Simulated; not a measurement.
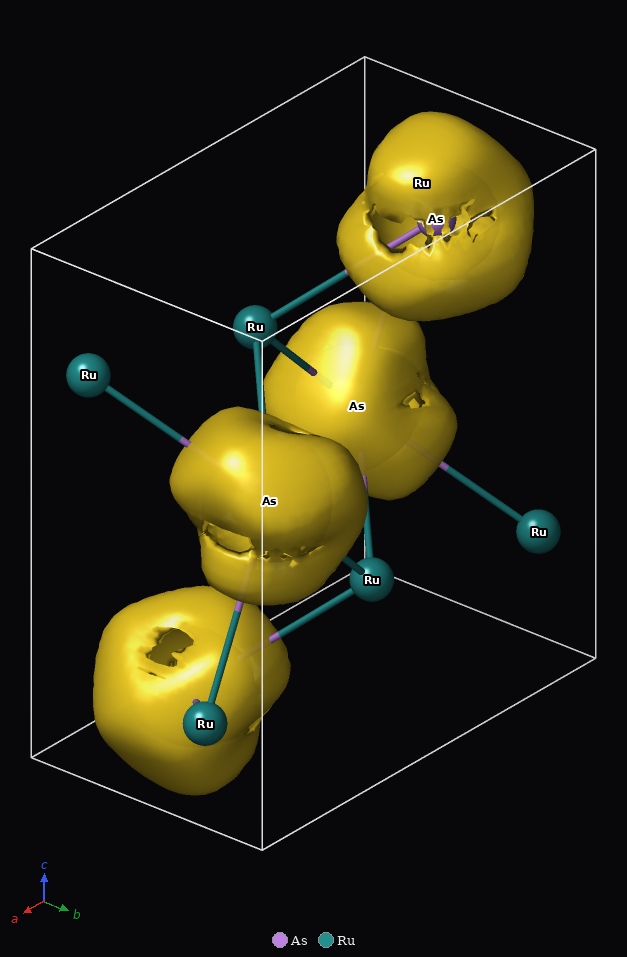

*AsRu. Isosurface of the ELF at 0.55 (yellow), seen at an oblique angle. Core shells and regions of very low density are left out. Sticks mark near contacts.*

Space group Pnma; a structure from a database of computed crystals, not necessarily the ambient phase; the program warned that a starting moment wasn't kept; spin-polarised, but the moments vanished.

All numbers below come from DFT PBEsol, scalar-relativistic, plane waves, PAW.

In a PAW calculation such maps are meaningful between the atoms, not at the nuclei.

> Describe the localisation domains.

At this value the surface marks out four regions wrapped around As (the valence shell of each), counted in one cell of 8 atoms. Regions shared between cells count once. Profiles from the grid: As–Ru (2.45 Å): the ELF is about 0.35 at the midpoint. As–Ru (2.53 Å): the ELF is about 0.35 at the midpoint.

A run of the PBEsol cell relaxation behind this (8 atoms in its input) needed 12 min of wall time on 2 threads of Arm Neoverse V1, with a peak memory of 1.4 GiB. The host was shared, so the time is rough. The program was a development build.
